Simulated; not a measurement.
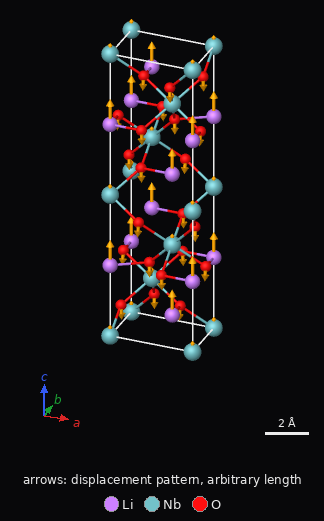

The lowest optical mode of crystalline LiNbO3, space group R-3c (No. 167), at the zone centre. The orange arrows are the displacements of the atoms (eigenvector over the root of the mass), of arbitrary overall length and sign. A ball-and-stick model of the conventional cell (3 times the calculation's cell), seen slightly off an axis. Lengths and directions refer to the drawn axes.

Theory: DFT r2SCAN, scalar-relativistic, plane waves, PAW. Set-up: plane-wave cutoff 500 eV; k-point mesh 6 × 6 × 6; occupations gaussian; smearing width 0.05 eV; no spin polarisation.

Frequencies are those without the non-analytic (LO–TO) term.

Is this crystal at a minimum with respect to the drawn distortion?

Answer. No. This is the A₂u mode at 215i cm⁻¹, the lowest optical level, infrared-active by symmetry. The Li and Nb sublattices move against the O sublattice, along c; it mainly bends the Li–O, Nb–O bonds; the kinetic energy is shared as O 57 %, Li 27 %, Nb 16 %. The frequency is imaginary, so the structure is unstable against this distortion. Freezing in the drawn pattern lowers the space group from R-3c to R3c (No. 161). In all, 3 levels are unstable: A₂u 215i cm⁻¹, E_u 117i cm⁻¹, A₂g 100i cm⁻¹.

Run time: a run of the r2SCAN phonon calculation behind this took 3.5 min of wall time on 2 threads of AMD EPYC 9R45 (Zen 5), with a peak memory of 4.4 GiB. Command: `dft run input.yaml --threads 2 --pin off --max-ram 5120MiB --backend cpu --events-out ev --progress --plain --runs-dir out`. The host was shared with other jobs. The program was a development build.
